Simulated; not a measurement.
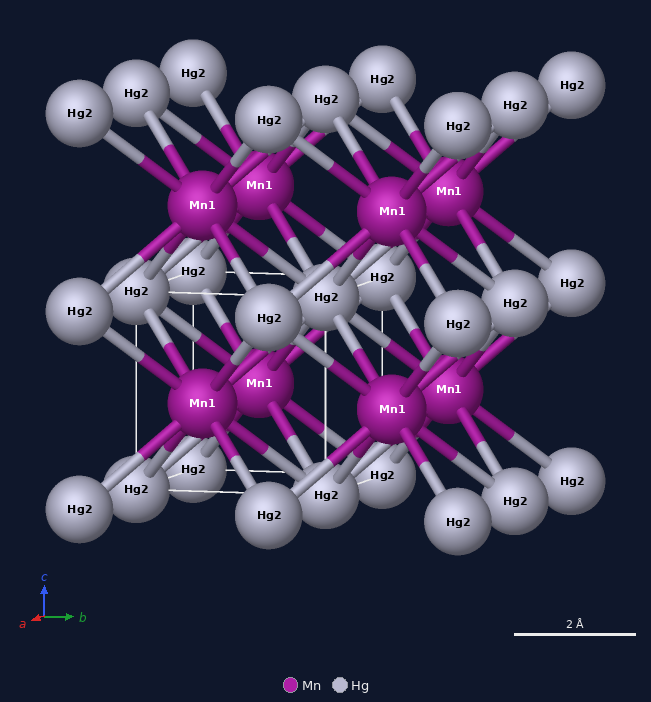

Fig. 1: The input geometry of run 1 (ball-and-stick view of the cell of the calculation, repeated 2 × 2 × 2, seen slightly off an axis; atoms are numbered from 1 in the order of the input).

**MnHg: a failed or faulty run and its cure**

System: MnHg (2 atoms in the cell).
Method of run 1: DFT, PBE, plane waves, PAW.

The structure derives from an entry of the Crystallography Open Database. Text and figures count atoms from 1; the logs count them from 0 in places.

The input, run 1:
```yaml
crystal:
  lattice:
    - [3.288, 0.0, 0.0]
    - [0.0, 3.288, 0.0]
    - [0.0, 0.0, 3.313]
  atoms:
    - { symbol: Mn, position: [0.5, 0.5, 0.5], spin: 4.0 }
    - { symbol: Hg, position: [0.0, 0.0, 0.0] }
magnetization:
  spin_polarized: true
kpoints:
  mp_grid: { grid: [12, 12, 12] }
scf:
  occupations: { method: fermi_dirac, width: 0.05 }
  n_extra_bands: 1
hamiltonian:
  xc: pbe
  pseudopotentials: { kind: paw }
output:
  forces: true
  stress: true
  efg: { contact_densities: true }
relax:
  f_tol: 0.005
  max_steps: 80
  cell: {}
```

Launched with:
```bash
dft run input.yaml --threads 1 --pin off --max-ram 3072MiB --backend cpu --events-out ev --progress --plain --runs-dir out
```

Hardware: 1 CPU thread, shared host.

Output (run 1):
```
Error: inconsistent input (scf.n_extra_bands): n_bands = 19 cannot host the net starting moment |Σ_I m_I| = 4.0000 μB: with N_el = 35 the majority spin channel must hold (N_el + |M|)/2 = 19.5000 electrons at no more than one per band — at least 20 bands (19 bands cap the reachable moment at 2·n_bands − N_el = 3.0000 μB); raise scf.n_extra_bands until at least 20 bands are solved (omitted, it auto-derives to 24) or lower the seeds (crystal.atoms[].spin / magnetization.per_species / magnetization.initial_magnetization)
```

Diagnose this run and give a change of the input that cures it.

Answer. Settings chosen away from the usual ones: kpoints.mp_grid.grid = [12, 12, 12], scf.n_extra_bands = 1. The program refused the input: “inconsistent input (scf.n_extra_bands): n_bands = 19 cannot host the net starting moment |Σ_I m_I| = 4.0000 μB: with N_el = 35 the majority spin channel must hold (N_el + |M|)/2 = 19.5000 electrons at no more than one per band — at least 20 bands (19 bands cap the reachable moment at 2·n_bands − N_el = 3.0000 μB) …”

A run of the same system that converges differs from this input as follows (lines with − go, lines with + come):
```diff
-  mp_grid: { grid: [12, 12, 12] }
+  mp_grid: { grid: [10, 10, 10] }
-  n_extra_bands: 1
```

Output, shortened to warnings, some set-up lines, iterations and results (run 2):
```
Basis set: ecut = 420 eV, 739 PW (Γ), exchange–correlation on 48×48×48 points (8 copies of the dense FFT grid, shifted against one another)
Symmetry: 16 space group operations
k-points: 126 of 1000
Initial density: superposition of atomic densities (chi_scale 0.1, normalization cell)
[...]
SCF iter   1: F=—  HF=-17711.350544 eV  |F-HF|=—  |Δ(HF+E_count)|=         —  Δρ=3.75e-2 (↑3.75e-2 ↓2.88e-2)  dr2=1.94e0  dr2_m=5.08e-2  M=3.887 μB ∫|m|=4.064 μB  β_m=0.30  …
SCF iter   2: F=—  HF=-17711.507589 eV  |F-HF|=—  |Δ(HF+E_count)|=   1.57e-1  Δρ=2.27e-2 (↑2.27e-2 ↓1.94e-2)  dr2=9.22e-1  dr2_m=1.59e-2  M=3.868 μB ∫|m|=4.063 μB  β_m=0.56  …
SCF iter   3: F=—  HF=-17711.612822 eV  |F-HF|=—  |Δ(HF+E_count)|=   1.05e-1  Δρ=6.66e-3 (↑6.66e-3 ↓6.31e-3)  dr2=9.87e-2  dr2_m=2.80e-4  M=3.828 μB ∫|m|=4.070 μB  β_m=0.68  …
SCF iter   4: F=—  HF=-17711.590274 eV  |F-HF|=—  |Δ(HF+E_count)|=         —  Δρ=6.24e-3 (↑6.24e-3 ↓3.22e-3)  dr2=1.46e-2  dr2_m=9.71e-4  M=3.826 μB ∫|m|=4.079 μB  β_m=0.68  …
SCF iter   5: F=—  HF=-17711.596051 eV  |F-HF|=—  |Δ(HF+E_count)|=   5.78e-3  Δρ=2.13e-3 (↑2.13e-3 ↓1.31e-3)  dr2=1.46e-3  dr2_m=6.94e-4  M=3.843 μB ∫|m|=4.097 μB  β_m=0.64  …
[... 33 lines ...]
SCF iter   7: F=—  HF=-17711.600718 eV  |F-HF|=—  |Δ(HF+E_count)|=   1.12e-6  Δρ=2.78e-7 (↑1.23e-7 ↓2.78e-7)  dr2=3.32e-11  dr2_m=5.79e-12  M=3.923 μB ∫|m|=4.172 μB  β_m=0.81 …
SCF iter   8: F=—  HF=-17711.600718 eV  |F-HF|=—  |Δ(HF+E_count)|=  6.55e-11  Δρ=1.80e-7 (↑5.92e-8 ↓1.80e-7)  dr2=9.13e-12  dr2_m=2.73e-12  M=3.923 μB ∫|m|=4.172 μB  β_m=0.90 …
SCF iter   9: F=-17711.600718 eV  HF=-17711.600718 eV  |F-HF|=0.00e0  |Δ(HF+E_count)|=  4.37e-11  Δρ=1.12e-7 (↑3.94e-8 ↓1.12e-7)  dr2=7.87e-12  dr2_m=7.06e-13  M=3.923 μB …
SCF 4 converged in 9 iterations: F = -17711.600718 eV  dr2 = 7.87e-12
relax step   4: F+E_penalty+E_count = -17711.60071770 eV  Δ(F+E_penalty+E_count) = -3.404e-4 eV  max|allowed force component| = 2.584e-29 eV/Å  Δτ_max = 0.0000 Å  P = +0.004 …
basis re-selected at this cell: Δ(F+E_penalty+E_count) = -3.404e-4 eV, ΔP = -0.003 GPa vs the last step (what re-selecting the basis moved, of the pressure what is left beyond the Pulay correction that the steps carried, after the strain that the cell walked since its last selection, with what the …
SCF converged after 9 iterations
Magnetization: 3.9231 μB (19.4616 up, 15.5384 down)
Absolute magnetization: 4.1755 μB (∫|ρ↑−ρ↓|, with the PAW one-centre terms)
Spin contamination: 0.1398 ħ² per cell (⟨S²⟩ above its minimum at these occupations)
Per-site moments (μB) at R_I (Å): [(3.8928539464598497, 1.1867361055114354), (-0.02520603989074226, 1.1867361055114354)]
Free energy (F): -17711.600718 eV
Harris-Foulkes:  -17711.600718 eV  (|F-HF|=0.00e0)
Internal energy: -17711.585332 eV  (E = F + TS)
E sigma→0 (E₀):  -17711.593025 eV
Entropy (-TS):   -0.015386 eV (-7.693 meV/atom)
Fermi energy:    16.147026 eV
--- Per-component energies (eV) ---
  E_band       = -599.639943
  E_kinetic    = 904.332639
  E_local      = -4265.730746  (includes V_loc(G=0)·N_el)
  E_nonlocal   = 320.635091
  E_hartree    = 1796.913410
  E_xc         = -332.745199
  E_vxc        = -406.041668  (∫ρ·V_xc dr)
  E_paw        = -11248.771398  (= ΣΔE_a)
  E_vpaw       = -746.662931  (= ΣTr[D̂ρ^β])
  E_aug_tail   = 0.000958  (compensation charges beyond the density's cutoff)
  E_ewald      = -4886.220087
  E_smearing   = -0.015386  (= −TS)
  E_closure    = -0.000000  (closes the sum)
  Σ components = -17711.600718   (vs F -17711.600718, Δ=0.00e0)
--- Forces (eV/Å), atoms counted from 1 ---
  atom   1  Mn     0.00000000     0.00000000     0.00000000
  atom   2  Hg    -0.00000000    -0.00000000     0.00000000
  max |Σ_I F_I| component: 4.93e-29 eV/Å
--- Stress (GPa, compression-positive) ---
        0.005207       0.000000       0.000000
        0.000000       0.005207       0.000000
        0.000000       0.000000       0.000121
  P = ⅓ Tr σ = 0.0035 GPa (0.035 kbar)
--- PAW observables at the nuclei: V_zz in 10²¹ V/m², potentials from the cell's mean, atoms counted from 1 ---
  atom   1  Mn V_zz =    +0.075325   η = 0.0000   by run symmetry: allowed
            electrostatic potential = -3036.430429 V   contact ρ = 87786.401295 e/Å³   contact ρ_s (e/Å³): all electrons -2.465902, valence +5.481851
[...]
```

The two runs side by side:

| quantity | run 1 | run 2 |
| --- | --- | --- |
| outcome | refused | converged |
| free energy per atom (eV) | – | −8855.8004 |
| net moment of the cell (μB) | – | 3.92 |
| absolute moment of the cell (μB) | – | 4.18 |
| pressure (GPa) | – | 0.00 |
| volume per atom (Å³) | – | 18.33 |
| largest force (eV/Å) | – | 0.000 |
| SCF iterations | – | 35 |
| irreducible k-points | – | 126 |

Notes on run 2: The program warns: the field gradients leave out spin–orbit coupling. Spin–orbit coupling is left out, which matters for Hg.
